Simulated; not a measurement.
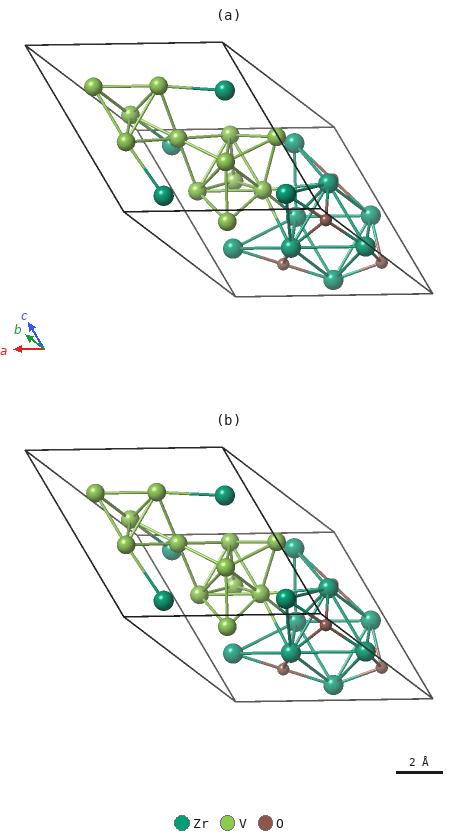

The structure of solid Zr₃V₃O (set up in Fd-3m) before (top) and after (bottom) a relaxation, at one scale.

A ball-and-stick model of the cell of the calculation, seen from a free direction.

The calculation used DFT, PBE, plane-wave PAW, default files, scalar-relativistic.

The input:
```yaml
crystal:
  lattice:
    - [0.0, 6.08515, 6.08515]
    - [6.08515, 0.0, 6.08515]
    - [6.08515, 6.08515, 0.0]
  atoms:
    - { symbol: Zr, position: [0.81041, 0.18959, 0.18959] }
    - { symbol: Zr, position: [0.43959, 0.06041, 0.43959] }
    - { symbol: Zr, position: [0.18959, 0.81041, 0.81041] }
    - { symbol: Zr, position: [0.06041, 0.43959, 0.06041] }
    - { symbol: Zr, position: [0.18959, 0.81041, 0.18959] }
    - { symbol: Zr, position: [0.43959, 0.43959, 0.06041] }
    - { symbol: Zr, position: [0.81041, 0.18959, 0.81041] }
    - { symbol: Zr, position: [0.06041, 0.06041, 0.43959] }
    - { symbol: Zr, position: [0.43959, 0.06041, 0.06041] }
    - { symbol: Zr, position: [0.18959, 0.18959, 0.81041] }
    - { symbol: Zr, position: [0.06041, 0.43959, 0.43959] }
    - { symbol: Zr, position: [0.81041, 0.81041, 0.18959] }
    - { symbol: V, position: [0.625, 0.625, 0.625], spin: 1.5 }
    - { symbol: V, position: [0.125, 0.625, 0.625], spin: 1.5 }
    - { symbol: V, position: [0.625, 0.625, 0.125], spin: 1.5 }
    - { symbol: V, position: [0.625, 0.125, 0.625], spin: 1.5 }
    - { symbol: V, position: [0.8328, 0.8328, 0.8328], spin: 1.5 }
    - { symbol: V, position: [0.7484, 0.4172, 0.4172], spin: 1.5 }
    - { symbol: V, position: [0.8328, 0.8328, 0.5016], spin: 1.5 }
    - { symbol: V, position: [0.4172, 0.7484, 0.4172], spin: 1.5 }
    - { symbol: V, position: [0.5016, 0.8328, 0.8328], spin: 1.5 }
    - { symbol: V, position: [0.4172, 0.4172, 0.4172], spin: 1.5 }
    - { symbol: V, position: [0.8328, 0.5016, 0.8328], spin: 1.5 }
    - { symbol: V, position: [0.4172, 0.4172, 0.7484], spin: 1.5 }
    - { symbol: O, position: [0.125, 0.125, 0.125] }
    - { symbol: O, position: [0.625, 0.125, 0.125] }
    - { symbol: O, position: [0.125, 0.125, 0.625] }
    - { symbol: O, position: [0.125, 0.625, 0.125] }
magnetization:
  spin_polarized: true
kpoints:
  mp_grid: { grid: [5, 5, 5] }
scf:
  occupations: { method: fermi_dirac, width: 0.05 }
hamiltonian:
  xc: pbe
  pseudopotentials: { kind: paw }
output:
  forces: true
  stress: true
  populations: true
  efg:
    quadrupole_moments_barn: { Zr: -0.176, V: -0.052, O: -0.02558 }
    contact_densities: true
relax:
  f_tol: 0.02
  max_steps: 60
```

Command:
```bash
dft run input.yaml --threads 2 --pin off --max-ram 5120MiB --backend cpu --events-out ev --progress --plain --runs-dir out
```

### What changed between the two?

The largest moves, 0.11 Å, are those of 8 atoms (V17, V18, V19, V20 and others). V22 goes along [1 1 1]. Zr and O stay in place. The cell stays as it was. Near-neighbour distances that change, for instance: V17–V19 2.850 → 2.674 Å, Zr10–V21 2.891 → 2.974 Å, V13–V18 2.631 → 2.598 Å, Zr10–V22 3.115 → 3.130 Å. Among the angles between lasting bonds that change: V17–V15–V21 65.6° → 61.9°, V17–V15–V18 114.4° → 118.1°. The space group stays Fd-3m (No. 227). Over 3 accepted moves (4 points after the start) the energy falls by 17.6 meV per atom. The largest force component goes from 0.62 to 0.005 eV/Å. 1 step only repeated the SCF at the same geometry. The program noted that the starting moments weren't kept. Cost: 8.2 min on 2 threads of Arm Neoverse V2, with other jobs on the host, peak memory 2.4 GiB.
